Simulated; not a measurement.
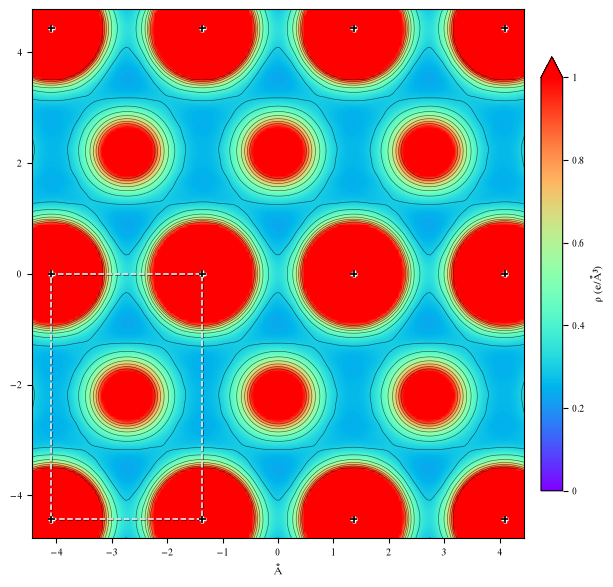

The valence electron density on a plane through atoms (crosses mark nuclei in the plane).

Level of theory: DFT r2SCAN, scalar-relativistic, plane waves, PAW.

Candidates:
A. MgO₂, a = 3.08 Å, b = 3.08 Å, c = 10.90 Å, α = 90.00°, β = 90.00°, γ = 120.00°. Space group R-3m; a structure from a database of computed crystals, not necessarily the ambient phase; changed on purpose from its base cell (strain -0.040 along x and y, +0.040 along z, atoms carried along); not relaxed (largest force 1.5 eV/Å); computed pressure about −4 GPa in this cell.
B. Rh, a = 2.73 Å, b = 2.73 Å, c = 4.43 Å, α = 90.00°, β = 90.00°, γ = 120.00°. Space group P6₃/mmc; a cell that goes back to a database of computed crystals (as listed there, or changed since), not necessarily the ambient phase; computed pressure about −10 GPa in this cell; computed without spin polarisation.

Which candidate gave the map?

Candidate B: Rh on the (100) plane of the conventional cell, which holds Rh. Rh–Rh (2.73 Å): the density is about 0.34 e/Å³ at the midpoint.

Of two timed runs behind this (r2SCAN single point; inputs of 2 to 3 atoms), the shorter needed 10 s of wall time and the longer 20 s, on one thread of Intel Xeon Platinum 8259CL (Skylake/Cascade Lake) or Intel Xeon Platinum 8488C (Sapphire Rapids). The hosts were shared, and the program was a development build.
